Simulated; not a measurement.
# C: single-point calculation (part 1 of 2)

- system: C (slab, 7 atoms in the cell)
- method: DFT, PBE, dispersion d3bj, plane waves, PAW, spin-polarised

The structure derives from an entry of the Crystallography Open Database. Figures and captions count atoms from 1; the log counts them from 0 in places.

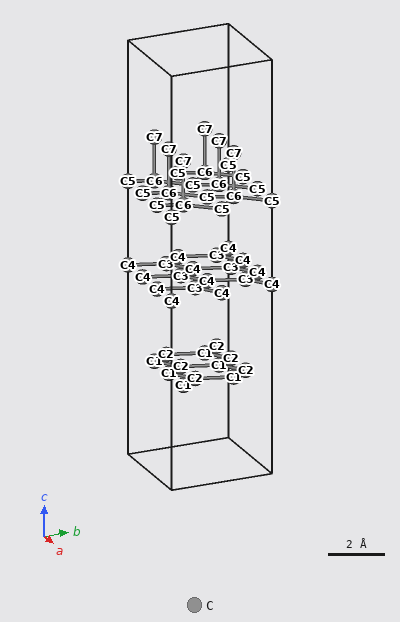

**Figure 1.** The structure as given in the input (ball-and-stick view of the 3 × 2 repeat of the cell, with the vacuum cut short, seen slightly off an axis; atoms are numbered from 1 in the order of the input). An atom can appear more than once, as a periodic image. Near neighbours in the periodic cell (some may lie outside the picture): C has 3 C at 1.42 to 1.44 Å; C has 4 C at 1.44 to 1.61 Å; C has 1 C at 1.61 Å.

Key numbers:

- outcome: converged
- electrons treated: 28
- free energy: −1740.3872 eV
- Fermi energy: 0.903 eV
- gap on the k-point mesh: none (metallic)
- net moment of the cell: 0.00 μB
- integrated absolute moment: 0.00 μB
- largest force (length of the vector): 1.730 eV/Å
- hardware: 1 thread of Arm Neoverse N1, 24 GiB of memory available, shared host
- wall time: 17 s
- peak memory: 0.28 GiB

Settings noted for this run: basis.ecutwfc set to 14.7 Ry (from 420). These settings are looser than, or depart from, a standard set-up, so the numbers are not reference values for this system. The program warns: the cutoff is below the recommended one; starting moments were lost or changed; no lower state was ruled out; the density in the vacuum is higher than it should be, so vacuum levels may be off.

Input file:
```yaml
crystal:
  lattice:
    - [2.4650495083, 0.0, 0.0]
    - [-1.2325247542, 2.1347954958, 0.0]
    - [0.0, 0.0, 25.6987123419]
  atoms:
    - { symbol: C, position: [0.6666666667, 0.3333333333, 0.3307558716] }
    - { symbol: C, position: [0.3333333333, 0.6666666667, 0.3308185209] }
    - { symbol: C, position: [0.3333333333, 0.6666666667, 0.4613506062] }
    - { symbol: C, position: [0.0, 0.0, 0.4614895304] }
    - { symbol: C, position: [0.0, 0.0, 0.5817745316] }
    - { symbol: C, position: [0.6666666667, 0.3333333333, 0.5899656434] }
    - { symbol: C, position: [0.6666666667, 0.3333333333, 0.6527088799], spin: 2.0 }
basis:
  ecutwfc: "14.7 Ry"
kpoints:
  mp_grid: { grid: [12, 12, 1] }
hamiltonian:
  xc: pbe
  dispersion: d3bj
scf:
  occupations: { method: gaussian, width: 0.05 }
output:
  forces: true
  eigenvalues: true
magnetization:
  spin_polarized: true
efield:
  axis: 3
  dipole_correction: true
  ramp_width: 0.04
```

Command:
```bash
dft run input.yaml --threads 1 --pin off --max-ram 2560MiB --backend cpu --events-out ev --progress --plain --runs-dir out
```

Output:
```
Warning: basis.ecutwfc = 200.00368890801178 eV is below the records' recommended 420 eV, and the density's cutoff is lower with it unless basis.ecutrho_ratio is high enough to keep the records' density cutoff: compare with a run at a higher cutoff
Engine: dft, aarch64-unknown-linux-gnu
Pseudopotentials: kind: paw
Pseudopotential: C, paw, valence charge 4, recommended cutoff 420 eV (normal), C.paw
Functional definition: PBE
  parameter kappa = 0.804
  parameter beta = 0.06672455060314922
  exchange = pbe_x(kappa = kappa, mu = beta*pi^2/3)
  correlation = pbe_c(beta = beta)
Crystal: 7 atoms, lattice volume = 135.236 Å³
Basis set: ecut = 200.00368890801178 eV, 857 PW (Γ), exchange–correlation on 24×24×240 points (8 copies of the dense FFT grid, shifted against one another)
Bands: 22, of which v1, the nominal top of the filled ones, is band 14 counted from 1 (13 counted from 0)
Symmetry: 6 space group operations
k-points: 19 of 144 (time reversal used)
Non-local potential: C, projectors of the file, l = 0: 2, l = 1: 2, l = 2: 1
PAW form: soft (Blöchl's): semilocal exchange-correlation on the pseudo side does not see the compensation charge
PAW one-centre angular grid: C, 110 points (default); XC on 64 Gauss nodes
Initial density: superposition of atomic densities (neutral atoms: chi_scale 0, normalization atom)
Starting moments: Σ|m| = 2 μB on 1 of 7 sites
Initial wavefunctions: pseudopotential atomic-orbital guess
Functional: x = pbe(κ = 0.804, μ = 0.2195149727645171), c = pbe(β = 0.06672455060314922)
```
